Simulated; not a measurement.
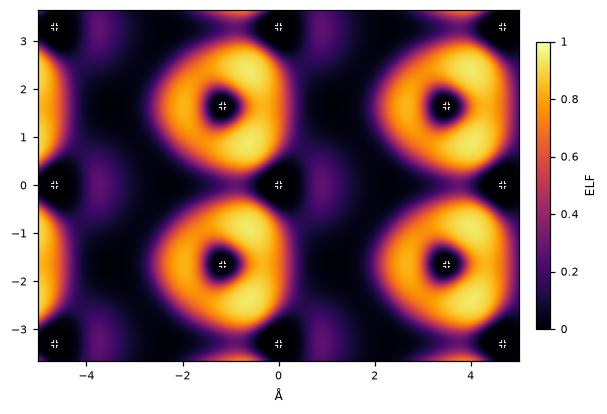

The electron localisation function on a plane through atoms (crosses mark nuclei in the plane).

The calculation used an electronic-structure code, DFT, LDA, PAW with the program's default frozen-core files, scalar-relativistic; relaxation of cell and atoms.

Candidates:
A. AlN, a = 4.28 Å, b = 4.28 Å, c = 4.28 Å, α = 90.00°, β = 90.00°, γ = 90.00°. Space group F-43m; a cell that goes back to a database of computed crystals (as listed there, or changed since), not necessarily the ambient phase; computed pressure about 10 GPa in this cell.
B. ZrS2, a = 3.54 Å, b = 3.54 Å, c = 5.41 Å, α = 90.00°, β = 90.00°, γ = 120.00°. Space group P-3m1; a cell that goes back to a database of computed crystals (as listed there, or changed since), not necessarily the ambient phase; computed pressure about 4 GPa in this cell.
C. BeS, a = 4.66 Å, b = 4.66 Å, c = 4.66 Å, α = 90.00°, β = 90.00°, γ = 90.00°. Space group F-43m; computed pressure about 10 GPa in this cell.

**Which system is this?**

Candidate C: BeS on the (101) plane of the conventional cell, which holds Be and S. Be–S (2.02 Å): the ELF peaks at about 0.95 between the atoms; a shared but strongly polarised pair.

Run times: 3 timed runs behind this (LDA relaxation; inputs of 2 to 3 atoms) took 4 to 11 s of wall time each, on one thread of Arm Neoverse V1 or Arm Neoverse V2. Launch command: `dft run input.yaml --threads 1 --pin off --max-ram 3072MiB --backend cpu --events-out ev --progress --plain --runs-dir out`. The hosts were shared, so the times are rough. The program was a development build.
